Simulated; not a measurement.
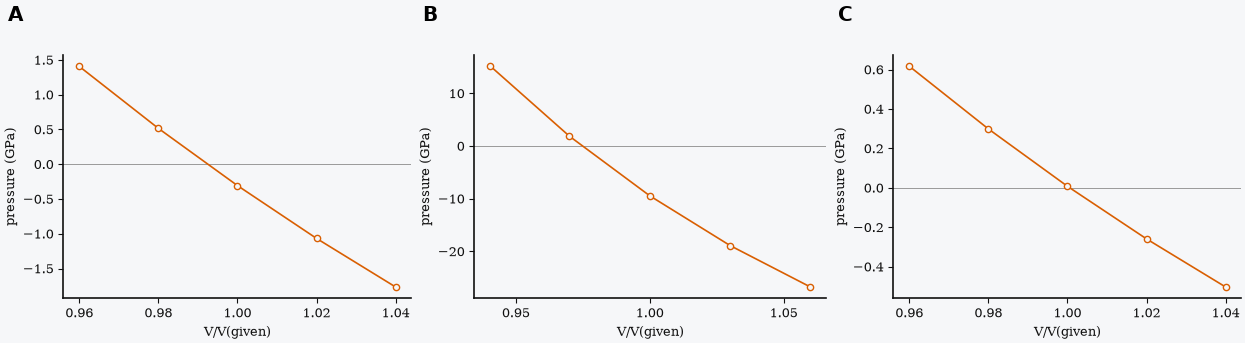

Each panel shows the pressure against V/V(given) for one of these solids: Li, Im-3m (No. 229), 20.3 Å³/atom; Os, Fm-3m (No. 225), 14.7 Å³/atom; Y, P6_3/mmc (No. 194), 33.2 Å³/atom.

Computed with an electronic-structure code: periodic Kohn-Sham DFT of a crystal at fixed atoms, scaled to the stated factor times the given cell; pressure positive in compression, energy less spherical unpolarised free atoms. Level: PBE.

Question: Which panel belongs to which solid?

Answer: A is Y (pressure from −1.766 GPa to 1.407 GPa); B is Os (pressure from −26.8 GPa to 15.2 GPa); C is Li (pressure from −0.503 GPa to 0.617 GPa).

For Os, limits of the calculation: no spin-orbit coupling on heavy atoms.

For Y, limits of the calculation: no gap: field gradients move with the k mesh; shape and atomic fractions are frozen while scaling, which makes layered, chain and framework solids too stiff.

Timing: 15 timed runs behind this took 1 to 92 s of wall time each (median 2.2 s), on one thread of Arm Neoverse V2. The hosts were shared, so the times are rough. The program was a development build.
